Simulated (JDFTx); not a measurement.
# Nd: 7 runs along one coordinate

System: Nd (Im-3m, 1 atom in the cell).
Method: Kohn-Sham DFT of a periodic cell, PBE, PseudoDojo-SR-PBE-0.4-3plus, no spin polarisation (JDFTx 1.7.0 (patched build)).

The 7 runs differ only in the geometry, by an even scaling of the cell at fixed fractional positions. The structure derives from a Materials Project entry.

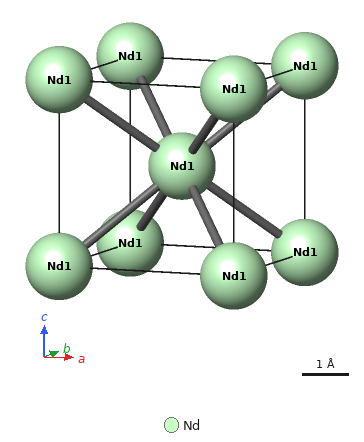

Figure 1. The structure of run 4 (ball-and-stick view of the cell 2 times as large as that of the calculation, set on its symmetry axes, seen slightly off an axis; atoms are numbered from 1 in the order of the input).

**Input of run 4**
```
lattice \
   -3.9220699341     3.9220699341     3.9220699341 \
    3.9220699341    -3.9220699341     3.9220699341 \
    3.9220699341     3.9220699341    -3.9220699341
coords-type Lattice
ion Nd     0.0000000000     0.0000000000     0.0000000000 1

ion-species pseudo/Nd.upf
elec-cutoff 25
elec-ex-corr gga-PBE
kpoint-folding 9 9 9
elec-smearing Fermi 0.0018374661
elec-n-bands 11
electronic-SCF nIterations 100 energyDiffThreshold 1e-09
electronic-minimize nIterations 30 energyDiffThreshold 1e-7
forces-output-coords Cartesian

dump-name run.$VAR
dump End Ecomponents EigStats BandEigs Kpoints Forces Stress ElecDensity Dtot KEdensity
```

Command:
```bash
jdftx -c 1 -i Nd.in -o Nd.out
```

Run 2 differs from it as follows:
```diff
-   -3.9220699341     3.9220699341     3.9220699341 \
-    3.9220699341    -3.9220699341     3.9220699341 \
-    3.9220699341     3.9220699341    -3.9220699341
+   -3.8690624912     3.8690624912     3.8690624912 \
+    3.8690624912    -3.8690624912     3.8690624912 \
+    3.8690624912     3.8690624912    -3.8690624912
```

**Results, with one run withheld**

```tsv
run	volume per atom (Å³)	free energy per atom, from the lowest run given (meV)	pressure (GPa)
1	33.615	8.72	1.72
2	34.331	?	?
3	35.046	0.00	0.26
4	35.761	0.29	−0.40
5	36.476	3.40	−1.00
6	37.191	9.10	−1.56
7	37.907	17.18	−2.07
```

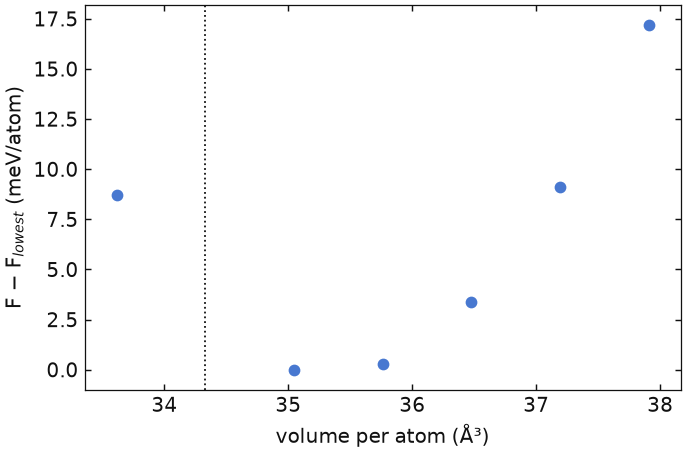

Figure 2. Free energy per atom of the runs given; the dotted line marks run 2.

What should run 2 give?

A cubic polynomial in V^(−2/3) (the Birch–Murnaghan form), fitted to the 6 runs given, misses them by at most 0.01 meV per atom. With x = V^(−2/3) − 0.09180 Å⁻², it reads F = 0.86676 − 2041.5 x + 9.5191e+05 x² − 5.5822e+06 x³ (meV per atom). At run 2 it gives 2.71 meV per atom, and the run itself gives 2.73. The slope of the fit gives a pressure −dF/dV of 0.97 GPa there, and the run prints 0.96 GPa. The fit has its minimum at 35.326 Å³ per atom, where V d²F/dV² gives 32.5 GPa: the bulk modulus at this level, since symmetry fixes the shape and the positions.

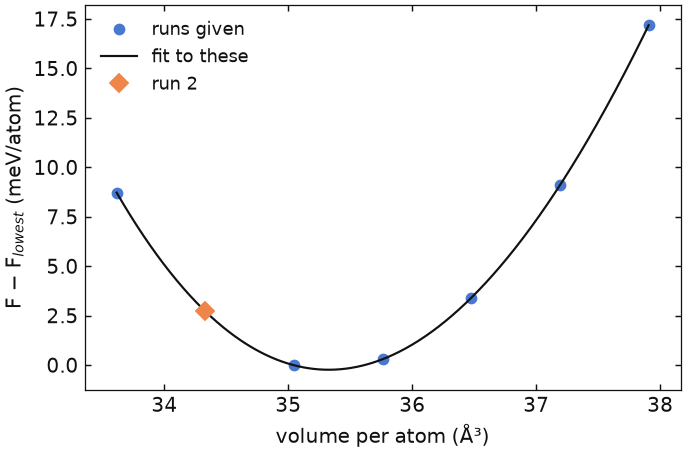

Figure 3. The fit and the withheld run.

**Some lines of the output (run 2)**
```
[...]
unit cell volume = 231.674
     Etot =      -34.4021459895139756
        F =      -34.4030983991372139
	HOMO-LUMO gap: +0.000420
	Optical gap  : +0.012401 at state 13 ( [ +0.111111 +0.111111 +0.222222 ] spin 0 )
```

Notes: Points of doubt noted for this run: f electrons in core.

Cost: 7 timed runs behind this (PBE equation of state) took 9.9 to 11 s of wall time each (median 10 s), on one thread of Arm Neoverse V2. The hosts were shared, so the times are rough.
